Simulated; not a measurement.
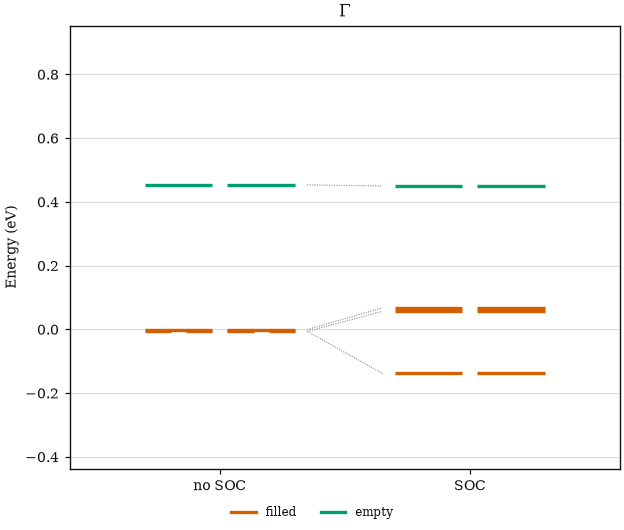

Levels at Γ, each bar one state with spin counted. Zero is the valence top without spin-orbit coupling, and the two sets are aligned on the mean of the six top valence states at Γ.

System: BaCu2Se2, space group I4/mmm (No. 139), 5 atoms in the primitive cell, relaxed with r2SCAN; a = 4.037 Å, c = 13.191 Å (tetragonal axes). Run without spin-orbit coupling: PBE, built-in PAW set, 10×10×10 k mesh, 420 eV cutoff, Fermi-Dirac smearing of 0.02 eV. Run with it: PBE, built-in PAW set, 10×10×10 k mesh, 420 eV cutoff, Fermi-Dirac smearing of 0.02 eV. Neither carries moments.

What happens to the direct gaps?

The vertical gap goes from 0.45 to 0.38 eV at Γ.

And the smallest gap over all k points computed?

It narrows from 0.45 eV (valence top at Γ, conduction bottom at Γ) to 0.38 eV.

LDA, GGA and most meta-GGA functionals understate gaps.

Timing: of two timed runs behind this (inputs of 5 atoms), the shorter took 22 s of wall time and the longer 32 s, on 2 threads of AMD EPYC 7R13 (Zen 3), plus one NVIDIA H100 GPU for one of the runs. The hosts were shared, so the times are rough. The program was a development build.
